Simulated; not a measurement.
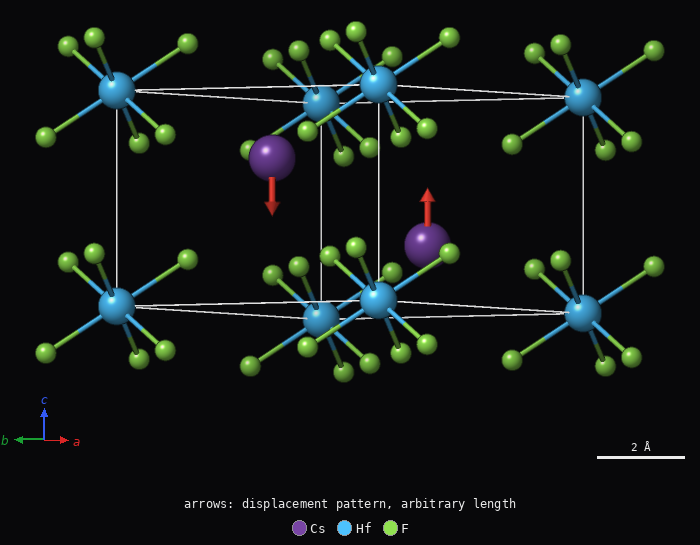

The lowest optical mode of a crystal of Cs₂HfF₆, space group P-3m1 (No. 164), at the zone centre. Displacements are drawn as red arrows; their common scale and sign are arbitrary. A ball-and-stick model of the cell of the calculation, seen from a free direction. Only the shorter bonds are drawn.

Theory: DFT PBEsol, scalar-relativistic, plane waves, PAW. Set-up: plane-wave cutoff 420 eV; k-point mesh 6 × 6 × 6; occupations gaussian; smearing width 0.05 eV; no spin polarisation.

Frequencies are those without the non-analytic (LO–TO) term.

> Is the structure stable against all modes at this point?

Yes: this softest mode has a real frequency, and so have all others here. That speaks for this wave vector alone: the rest of the zone isn't judged here. This is the A₁g mode at 6.3 meV, the lowest optical level, Raman-active by symmetry. The Hf atoms stay at rest; the F atoms hardly move; all motion is along c; atoms of one kind move against one another, with no net shift of their sublattice.

Timing: the PBEsol phonon run behind this took 4.1 min of wall time on 2 threads of Arm Neoverse V1, with a peak memory of 1 GiB. The command was `dft run input.yaml --threads 2 --pin off --max-ram 5120MiB --backend cpu --events-out ev --progress --plain --runs-dir out`. The host was shared, and the program was a development build.
